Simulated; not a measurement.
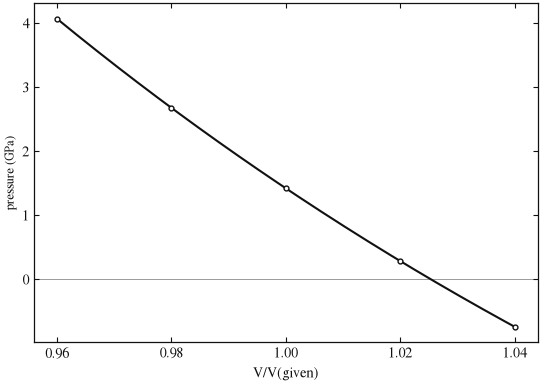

The picture above shows the pressure against V/V(given) for SnS, space group Fm-3m (No. 225).

Cell as given: a = 4.101 Å, b = 4.101 Å, c = 4.101 Å, α = 60.00°, β = 60.00°, γ = 60.00°; 2 atoms.

Calculation: periodic Kohn-Sham DFT of a crystal at fixed atoms, scaled to the stated factor times the given cell; pressure positive in compression. Level: PBE.

method frozen-core PAW; relativity scalar; k mesh 9×9×9; occupations Fermi–Dirac; smearing width 0.03 eV; wave cutoff 420 eV; PAW set soft_2.

V(given) is 24.39 Å³/atom.

What does the pressure do across the range?

It falls from 4.067 GPa at V/V(given) 0.96 to −0.742 GPa at 1.04, and changes sign near 1.03.

What does the calculation give for the volume at zero pressure from a fit of the pressures?

25 Å³/atom.

What does the calculation give for the bulk modulus from that fit?

53.8 GPa.

Cost: 5 timed runs behind this (inputs of 2 atoms) took 2.2 to 10 s of wall time each (median 2.3 s), on one thread of Intel Xeon Platinum 8488C (Sapphire Rapids), where recorded. Some hosts were shared, and the program was a development build.
